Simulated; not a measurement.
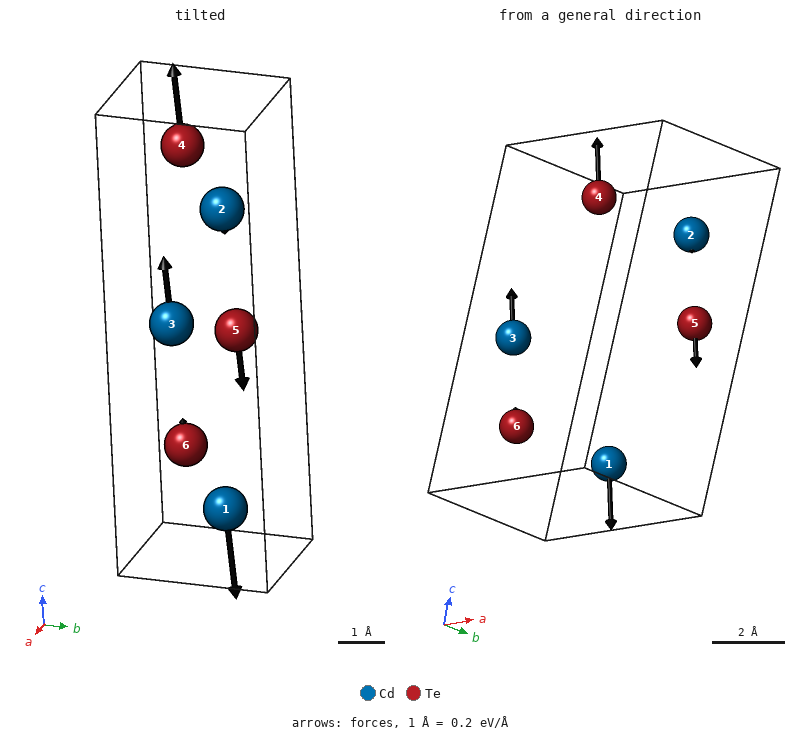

Shown here is a spheres-only view of the crystal, taken slightly off an axis and from a general direction. The parallelepiped is the simulation cell. The arrows are the computed forces on the atoms.

System: CdTe. The calculation used an electronic-structure code, DFT PBE, scalar-relativistic, plane waves, PAW, with an energy cutoff of 420 eV, a 7×7×3 grid in reciprocal space, Gaussian smearing of 0.05 eV, no spin polarisation.

Is the structure at a minimum of the energy?

Answer. No. The atoms still feel forces of up to about 0.32 eV/Å, far above a usual threshold of 0.01 to 0.03 eV/Å.

Its origin is a structure as deposited in the Crystallography Open Database. The cell was then strained or its atoms displaced on purpose. A calculation with the program used it as input.

The PBE single point behind this (6 atoms in its input) took 21 s on 2 threads of Arm Neoverse V2, with a peak memory of 0.69 GiB. The host was shared with other jobs. The program was a development build.
